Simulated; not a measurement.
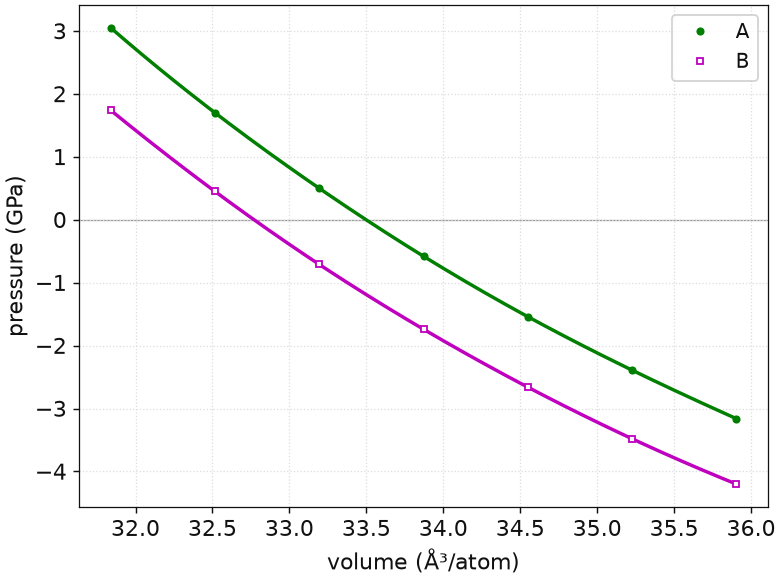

Plotted: pressure against volume, with one curve for each functional, for Bi₂Te₃ (space group R-3m). The labels are replaced by letters. In alphabetical order the cases are: LDA; PBEsol.

Method: all-electron LAPW DFT, no spin polarisation; energies at scaled volumes of the given cell, shape and fractions fixed, counted from the fit's minimum, third-order Birch-Murnaghan fit. All runs: no spin polarisation.

k mesh 7×7×7; occupations Fermi–Dirac; smearing width 0.05 eV; potentials all electron LAPW, scalar relativistic.

Which letter stands for which functional?

A: PBEsol; B: LDA.

Note: spin-orbit coupling left out, heavy elements; the atomic fractions, and in a volume scan the shape, are frozen while scaling, which makes layered, chain and framework solids too stiff.

Wall times with 5 atoms in the input: PBEsol equation of state, 5.9 min; LDA equation of state, 6.3 min. They ran on 4 threads of Intel Xeon at 2.5 GHz (Skylake/Cascade Lake). Each time covers all that its run computed. The hosts were shared with other jobs. The program was a development build.
